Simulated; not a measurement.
```
Ti Cl O
1.0
     3.38000    0.00000    0.00000
     0.00000    3.79000    0.00000
     0.00000    0.00000    8.03000
Ti Cl O
2 2 2
Direct
  0.00000 0.50000 0.08801
  0.50000 0.00000 0.91199
  0.50000 0.50000 0.30338
  0.00000 0.00000 0.69662
  0.50000 0.50000 0.92535
  0.00000 0.00000 0.07465
```

Space group Pmmn; computed pressure about 2 GPa in this cell; computed without spin polarisation.

Theory: DFT PBEsol, scalar-relativistic, plane waves, PAW.

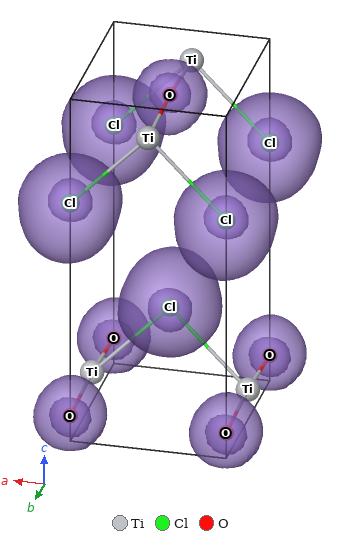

TiClO. Isosurface of the electron localisation function at 0.75 (purple), seen at an oblique angle. Core shells and regions of very low density are left out. Sticks mark near contacts.

Question: Where are the electrons localised?

Answer: The ELF exceeds this value in two regions wrapped around Cl (the valence shell of each) and two regions wrapped around O (the valence shell of each), counted in one cell of 6 atoms. Any copies at cell faces, edges or corners count once.

Values along some short contacts:
Ti–O (1.90 Å): the ELF peaks at about 0.85 in the valence shell of O, 0.6 Å from its nucleus, and is about 0.20 at the midpoint: no localised pair shows between them. Ti–Cl (2.42 Å): the ELF peaks at about 0.85 in the valence shell of Cl, 0.8 Å from its nucleus, and is about 0.40 at the midpoint.

The PBEsol relaxation behind this (6 atoms in its input) took 51 s on 4 threads of Intel Xeon Platinum 8375C (Ice Lake), with a peak memory of 0.82 GiB. The command was `dft run input.yaml --threads 4 --pin off --max-ram 12288MiB --backend cpu --events-out ev --progress --plain --runs-dir out`. The host was shared with other jobs. The program was a development build.
